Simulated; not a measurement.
## Cs$_{2}$Pt: an electron-density study

Space group P6_3/mmc. The cell comes from a database of computed structures, not from a measurement.

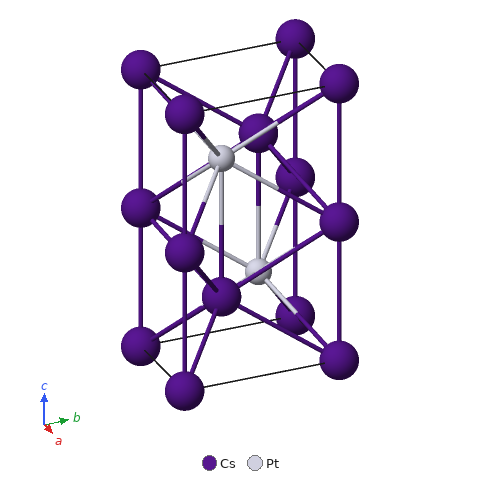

The conventional cell.

The calculation's input:

```
crystal:
  lattice:
    - [5.8071445703, 0.0, 0.0]
    - [-2.9035722852, 5.0291347214, 0.0]
    - [0.0, 0.0, 7.89728909]
  atoms:
    - { symbol: Cs, position: [0.66666667, 0.33333333, 0.25] }
    - { symbol: Cs, position: [0.33333333, 0.66666667, 0.75] }
    - { symbol: Cs, position: [0.0, 0.0, 0.0] }
    - { symbol: Cs, position: [0.0, 0.0, 0.5] }
    - { symbol: Pt, position: [0.66666667, 0.33333333, 0.75] }
    - { symbol: Pt, position: [0.33333333, 0.66666667, 0.25] }
basis:
  ecutwfc: 420
  fft_grid_basis: typed
kpoints:
  mp_grid: { grid: [9, 9, 4] }
hamiltonian:
  xc: pbe
  pseudopotentials: { kind: paw }
scf:
  occupations: { method: gaussian, width: 0.05 }
output:
  forces: true
  stress: true
  eigenvalues: true
  bader: true
  write_density: true
  volumetric_format: npy
  elf: true
```

Run with:

```sh
dft run input.yaml --threads 2 --pin off --max-ram 4096MiB --backend cpu --events-out ev --progress --plain --runs-dir out
```

The picture shows the conventional cell (a = 5.81 Å, b = 5.81 Å, c = 7.90 Å, α = 90.00°, β = 90.00°, γ = 120.00°).

All numbers below come from DFT PBE, scalar-relativistic, plane waves, PAW.

Core electrons are frozen (PAW), so the maps are meaningful between the atoms, not at the nuclei.

## 1. Bonding charge

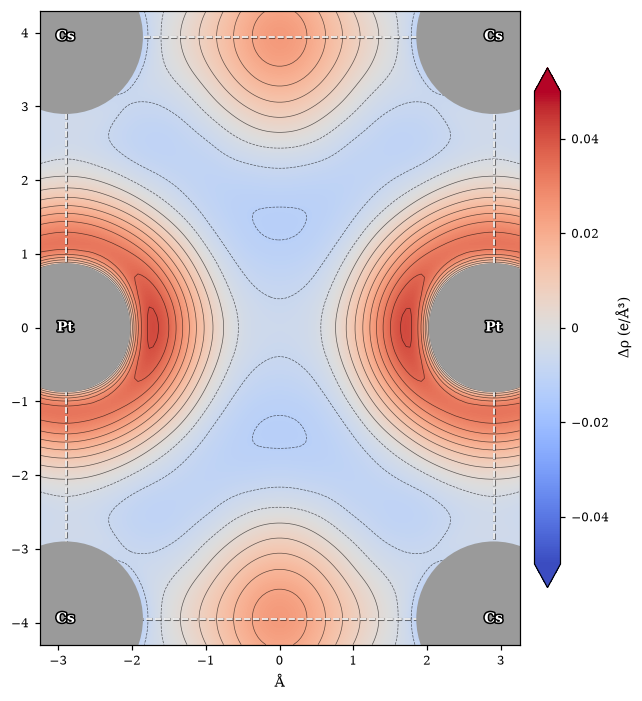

Bonding charge density, ρ(crystal) − Σ ρ(neutral atoms): a map on the (010) plane of the conventional cell, with grey discs over the atomic cores. Cores are masked to 1.0 Å (Cs) and 0.9 Å (Pt).

Where does charge go when the atoms form this crystal?

Answer. Cs–Pt (3.35 Å): Δρ is +0.018 e/Å³ at the midpoint (this contact isn't in the plane drawn). Over the whole cell, outside the masked cores, the largest gain, 0.05 e/Å³, lies 1.2 Å from a platinum nucleus, and the largest loss lies at the edge of the masked core of Cs. In all about 0.22 e an atom is rearranged against the free atoms. Bader charges: Cs +0.65 and Pt −1.31 e.

## 2. States by energy

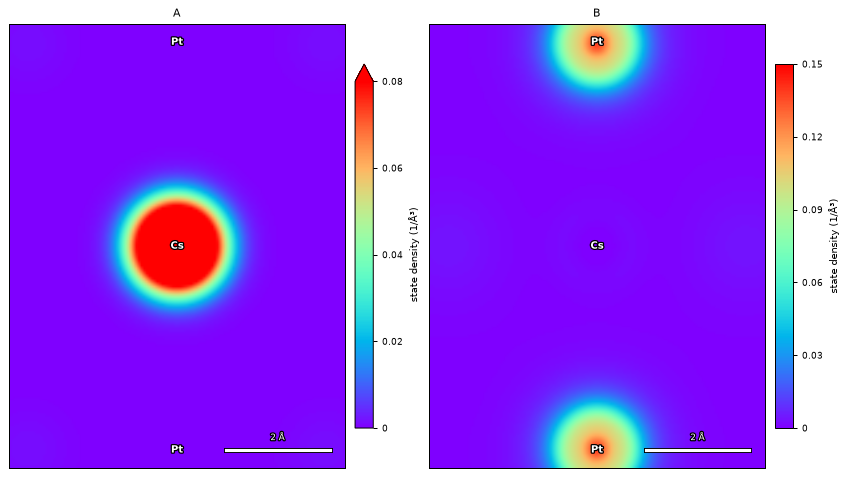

Cs$_{2}$Pt: densities of the states in two energy windows, on the (010) plane of the conventional cell.

The windows, about the valence-band maximum, are −21.41 to −21.30 eV and −1.9 to 0.0 eV. Which panel shows which?

Answer. Panel A: −21.41 to −21.30 eV, a separate group of bands (semicore or deep states), mainly Cs 5s (95 %).
Panel B: −1.9 to 0.0 eV, the whole upper valence band, mainly Pt 5d (80 %) and Pt 6s (10 %).
The characters are Löwdin shares on a minimal set of atomic orbitals.

## 3. Taking out a sublattice

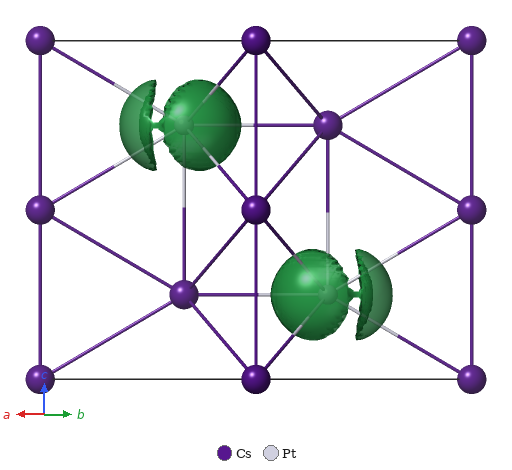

Density of the crystal less the densities of its Cs sublattice and of the rest (Pt), each computed alone with the atoms in place (the rest without spin, the Cs sublattice without): green surfaces at +0.03, none at −0.03 e/Å³, in the conventional cell seen along [110] (the regions close to the nuclei are left out). Cores are masked to 1.0 Å (Cs) and 0.9 Å (Pt).

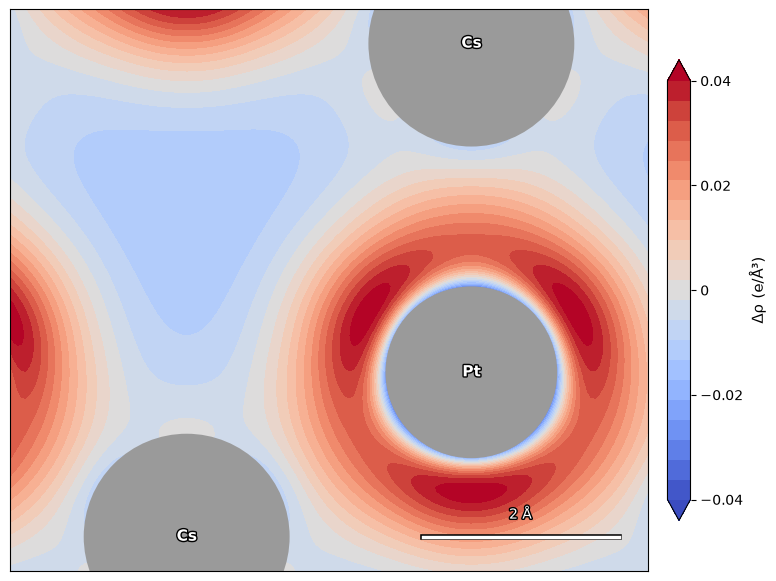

Also shown: a map on the (001) plane of the conventional cell, with grey discs over the atomic cores.

How does charge move when the Cs sublattice is put in?

Answer. Over the whole cell, outside the masked cores, the largest gain, 0.04 e/Å³, lies 1.2 Å from a platinum nucleus, and the largest loss lies at the edge of the masked core of Pt.
About 0.3 e is rearranged for each Cs atom.
By Bader's partition Cs carries +0.65 e, so it gives electrons to the rest.

How much energy binds the Cs sublattice to the rest, with both frozen?

Answer. E(crystal) − E(Cs sublattice) − E(rest) is −3.4 eV for each Cs atom (negative: bound). The references are the frozen sublattices, not the elements, so this isn't a formation energy. A moment in a sublattice run without spin would make it less negative.

## 4. Putting it together

Charge passes from Cs (Pauling electronegativity 0.79) to Pt (2.28), the direction that the scale predicts.

Timing: 4 timed runs behind this (inputs of 2 to 6 atoms) needed 7.9 to 35 s of wall time each, on 2 threads of Intel Xeon at 2.7 GHz. The hosts were shared, so the times are rough. The program was a development build.
